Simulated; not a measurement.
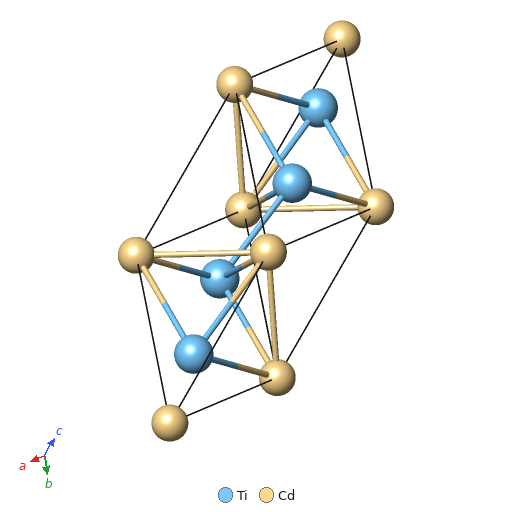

System: Ti₂Cd, space group I4/mmm (No. 139). The picture shows the cell.

Starting cell:
```yaml
crystal:
  lattice:
    - [-1.40964, 1.40964, 6.64588]
    - [1.40964, -1.40964, 6.64588]
    - [1.40964, 1.40964, -6.64588]
  atoms:
    - { symbol: Ti, position: [0.32343, 0.32343, 0.00000] }
    - { symbol: Ti, position: [0.67657, 0.67657, 0.00000] }
    - { symbol: Cd, position: [0.00000, 0.00000, 0.00000] }
```

How it was computed, with an electronic-structure code: plane-wave density functional theory, PAW datasets, Methfessel-Paxton smearing 0.2 eV: electron-phonon coupling from a displaced supercell and closed forms of the transition temperature against the Coulomb pseudopotential; spin fluctuations left out. Level: PBEsol, no spin polarisation.

- PAW set: soft_2
- wave cutoff: 420 eV
- k mesh: 16×16×16
- supercell: (2, 2, 2)
- fine mesh: 32×32×32

Predict the Tc by McMillan against Coulomb pseudopotential μ*. The Coulomb pseudopotential μ* takes the values 0.08, 0.10, 0.12, 0.13, 0.14, 0.16, 0.20.

The Tc by McMillan falls from 1.60 K at Coulomb pseudopotential μ* 0.08 to 0.01 K at 0.20. The electron-phonon coupling λ is 0.395. The logarithmic mean phonon energy is 22.6 meV. The density of states at the Fermi level, per spin, is 1.25 1/eV/cell.

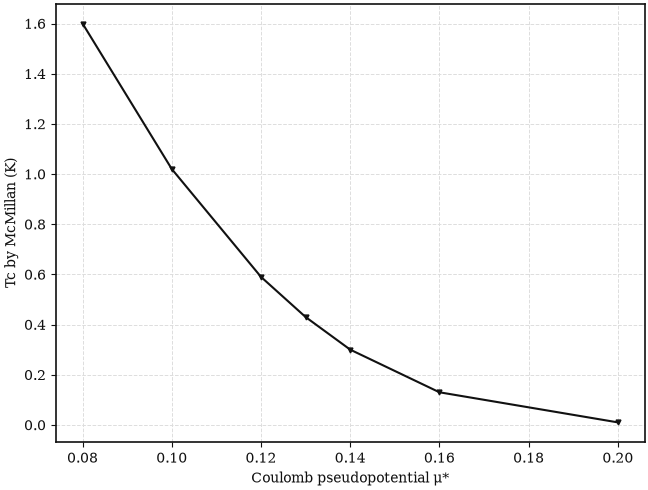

Note: not converged in the fine mesh; small supercell, couplings not converged in it.

Run time: the PBEsol phonon run behind this took 27 min of wall time on 8 threads of Arm Neoverse V1, with a peak memory of 12 GiB. The command was `dft run input.yaml --threads 8 --pin off --max-ram 15360MiB --backend cpu --events-out ev --progress --plain --runs-dir out`. The host was shared, so the time is rough. The program was a development build.
